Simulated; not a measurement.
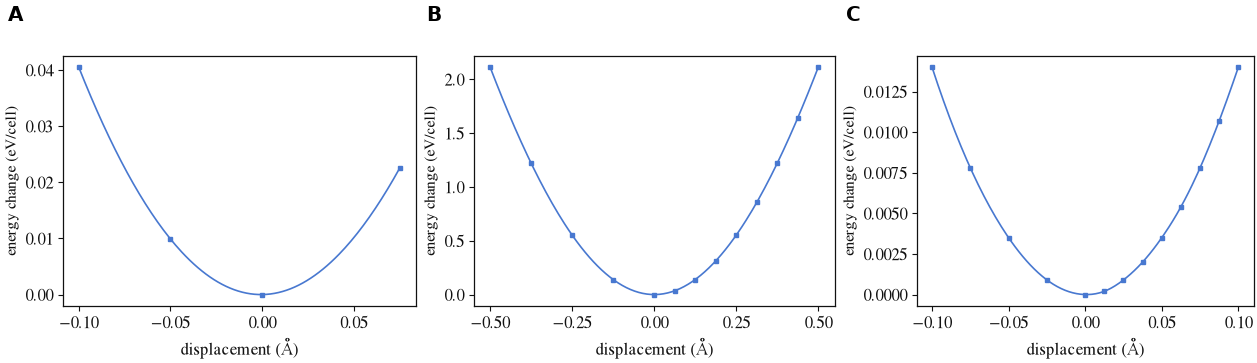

Each panel shows the energy change against displacement for one of these solids: GeSb₄Te₄, P-3m1 (No. 164), 29.8 Å³/atom, moved element Te, direction [0.0, -0.83148, 0.55556]; Ta₂C, P-3m1 (No. 164), 13.6 Å³/atom, moved element Ta, direction [0.0, 0.0, 1.0]; TiPd, Pm-3m (No. 221), 16.1 Å³/atom, moved element Ti, direction [-0.57735, -0.57735, -0.57735].

Method: all atoms of one element of a crystal moved along a line, all else fixed, by plane-wave density functional theory with PAW datasets, free energies less that of the undisturbed cell, pressure positive in compression; scalar-relativistic. Level: PBEsol, no spin polarisation.

Which panel belongs to which solid?

Answer. A is GeSb₄Te₄ (energy change from 0.0000 eV/cell to 0.0405 eV/cell); B is Ta₂C (energy change from 0.00 eV/cell to 2.11 eV/cell); C is TiPd (energy change from 0.0000 eV/cell to 0.0140 eV/cell).

For TiPd, limits of the calculation: reference crystal is not relaxed.

Time and hardware: 22 of the runs behind this (PBEsol single point; inputs of 2 to 9 atoms) took 1.7 s to 2.3 min of wall time each (median 23 s), on 1 to 2 threads of various AMD EPYC, Arm Neoverse and Intel Xeon processors. The hosts were shared with other jobs. The program was a development build.
